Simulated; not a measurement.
**Single-point calculation of NiSe**

NiSe (P6₃/mmc, 4 atoms in the cell), set up with DFT, PBE, plane waves, PAW.

The structure derives from an entry of the Crystallography Open Database.

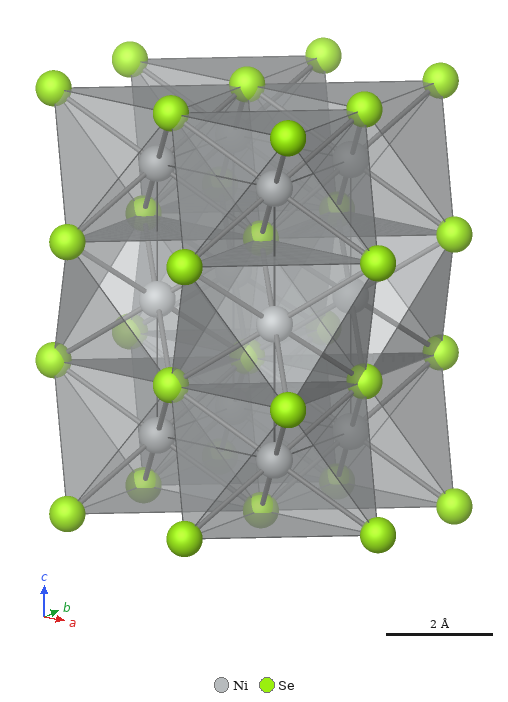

Figure 1. The structure (polyhedral view of the cell of the calculation, seen slightly off an axis; polyhedra are completed across the faces of the cell). An atom can appear more than once, as a periodic image.

## The input
```yaml
crystal:
  lattice:
    - [3.704040481535, 9.492673279596e-34, 8.899381199621e-35]
    - [-1.852020240767, 3.207793153655, 3.257399597023e-35]
    - [1.30191076609e-34, 1.30191076609e-34, 5.233308296416]
  atoms:
    - { symbol: Ni, position: [1.584680067303e-34, 1.02656835581e-34, -1.19228645026e-48], spin: 2.0 }
    - { symbol: Ni, position: [1.302569510757e-34, 8.13029483646e-35, 0.5], spin: 2.0 }
    - { symbol: Se, position: [0.3333333333333, 0.6666666666667, 0.25] }
    - { symbol: Se, position: [0.6666666666667, 0.3333333333333, 0.75] }
basis:
  ecutwfc: 420
  ecutrho_ratio: 4
kpoints:
  mp_grid: { grid: [8, 8, 4] }
hamiltonian:
  xc: pbe
scf:
  max_iter: 100
output:
  forces: true
  stress: true
magnetization:
  spin_polarized: true
```

Machine: 4 threads of Arm Neoverse V2, 24 GiB of memory available, shared host.

Launched with:
```bash
dft run input.yaml --threads 4 --pin off --max-ram 8192MiB --backend cpu --events-out ev --progress --plain --runs-dir out
```

## Log
```
Error: YAML parse error: `scf.occupations.method` is required: fixed only where the cell keeps a band gap throughout the run, explicit beside scf.occupations.values (under evaluate: without them), else a smearing such as fermi_dirac (scf.occupations.width is optional; its entry in the input reference gives the default)
```

## What the run reported

| quantity | value |
| --- | --- |
| outcome | refused by the program |
| space group (tolerance 0.01 Å) | P6₃/mmc (194) |

## Diagnosis

A setting was made wrong on purpose: no occupation method (`scf.occupations`). The program refused the input: “YAML parse error: `scf.occupations.method` is required: fixed only where the cell keeps a band gap throughout the run, explicit beside scf.occupations.values (under evaluate: without them), else a smearing such as fermi_dirac (scf.occupations.width is optional; its entry in the input reference gives the default)”

Run time: the run behind this (4 atoms in its input) lasted 0.02 s of wall time on 4 threads of Arm Neoverse V2. The machine was shared, and the program was a development build.
